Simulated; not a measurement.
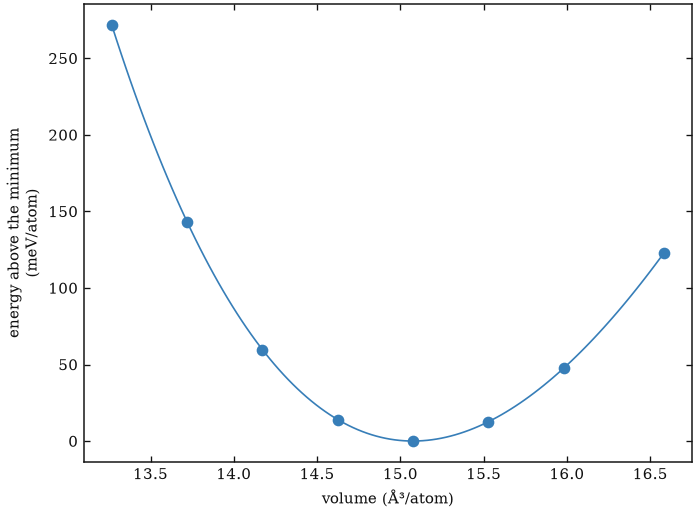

The figure shows the energy above the minimum against volume.

Method: third-order Birch-Murnaghan fit to density functional energies at scaled volumes of the given relaxed cell, shape and atoms relaxed at each volume (as far as symmetry leaves them free); energies count from the fitted minimum; plane waves with PAW datasets, Γ-centred k mesh. Level: PBE, no spin polarisation.

Question: For which of these solids was it computed?
A. NbIr₃, Pm-3m (No. 221)
B. SrZrN₂, R-3m (No. 166)
C. NiSb, P6_3/mmc (No. 194)

Answer: A, NbIr₃: energy above the minimum from 0.0 meV/atom to 271.8 meV/atom, V0 15.07 Å³/atom, B0 314 GPa. The others give: SrZrN₂, energy above the minimum from 0.0 meV/atom to 125.1 meV/atom, V0 14.7 Å³/atom, B0 151 GPa; NiSb, energy above the minimum from 0.0 meV/atom to 114.8 meV/atom, V0 17.64 Å³/atom, B0 113 GPa.

For NiSb, limits of the calculation: no spin polarisation, a magnetic state may lie lower.

For SrZrN₂, limits of the calculation: a crossing between the sampled k points may be missed.

Timing: 24 of the runs behind this (inputs of 4 atoms) needed 3 to 41 s of wall time each (median 18 s), on one thread of AMD EPYC 9R45 (Zen 5) or Intel Xeon 6975P-C (Granite Rapids). The hosts were shared, so the times are rough. The program was a development build.
